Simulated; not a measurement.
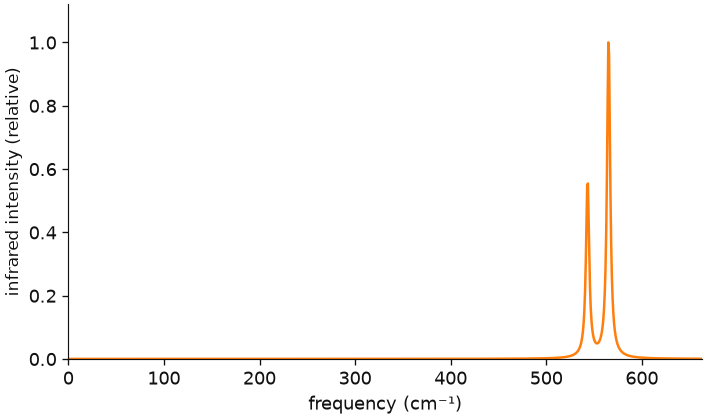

Infrared spectrum of the zone-centre phonons for GaN, space group P6_3mc (No. 186). Lines are broadened by Lorentzians of 4 cm⁻¹ full width; the spectrum is scaled to its strongest line. These are zero-field (TO) frequencies; inactive modes don't show.

The strongest infrared line is at 565.2 cm⁻¹, followed by 543.2 (55 % of it).

Computed with an electronic-structure code: infrared-active and silent optical phonons at the zone centre of an insulator with atoms at rest in the given cell, intensity summed over the level, zero macroscopic field, imaginary frequencies are negative; PAW. Level: PBEsol, no spin polarisation.

```csv
setting,value
wave cutoff,420 eV
k mesh,12×12×6
occupations,fixed
pressure,5 GPa
```

The given structure:
```yaml
crystal:
  lattice:
    - [3.15599, 0.00000, 0.00000]
    - [-1.57800, 2.73317, 0.00000]
    - [0.00000, 0.00000, 5.14258]
  atoms:
    - { symbol: Ga, position: [0.33333, 0.66667, 0.99924] }
    - { symbol: Ga, position: [0.66667, 0.33333, 0.49924] }
    - { symbol: N, position: [0.33333, 0.66667, 0.37576] }
    - { symbol: N, position: [0.66667, 0.33333, 0.87576] }
```

Note: response not fully shown to be converged on the k mesh.

Input of the run:
```
crystal:
  lattice:
    - [3.155993088, 0.0, 0.0]
    - [-1.577996544, 2.7331701884, 0.0]
    - [0.0, 0.0, 5.1425800725]
  atoms:
    - { symbol: Ga, position: [0.3333333333, 0.6666666667, -0.0007585809] }
    - { symbol: Ga, position: [0.6666666667, 0.3333333333, 0.4992414191] }
    - { symbol: "N", position: [0.3333333333, 0.6666666667, 0.3757585809] }
    - { symbol: "N", position: [0.6666666667, 0.3333333333, 0.8757585809] }
basis:
  ecutwfc: 420
kpoints:
  mp_grid: { grid: [12, 12, 6] }
hamiltonian:
  xc: pbesol
scf:
  occupations: { method: fixed }
output:
  eigenvalues: true
phonons:
  method: dfpt
  dielectric: true
  rigid_motions: translations
  eigenvectors: true
```

Run as:
```bash
dft run input.yaml --threads 1 --pin off --max-ram 3072MiB --backend cpu --events-out ev --progress --plain --runs-dir out
```

Time and hardware: the PBEsol phonon run behind this took 1.7 min on one thread of AMD EPYC 9R45 (Zen 5), with a peak memory of 1.4 GiB. The host was shared with other jobs. The program was a development build.
